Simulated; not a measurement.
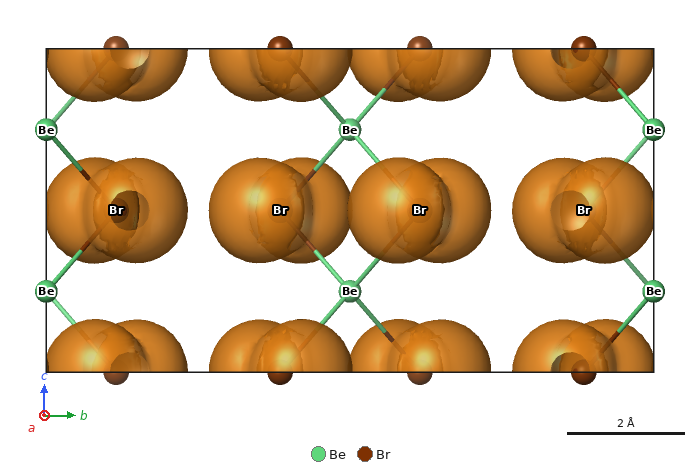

*BeBr2. Density of the Kohn–Sham states from −0.6 to 0.0 eV about the valence-band maximum (the top of the valence band), scaled to one electron a cell: orange surface at 0.015 1/Å³, in the conventional cell seen along the a axis.*

Space group Ibam.

Theory: DFT PBE, scalar-relativistic, plane waves, PAW.

In a PAW calculation such maps are meaningful between the atoms, not at the nuclei.

**Describe these states.**

Projected on a minimal set of atomic orbitals (Löwdin), they are Br 4p (over 95 %).
In space (atomic cells sized by Bader volumes) the density divides as Br over 95 % and Be little.

Cost of the run: 6.6 s on 2 threads of Arm Neoverse V1, with other jobs on the host, peak memory 0.45 GiB.
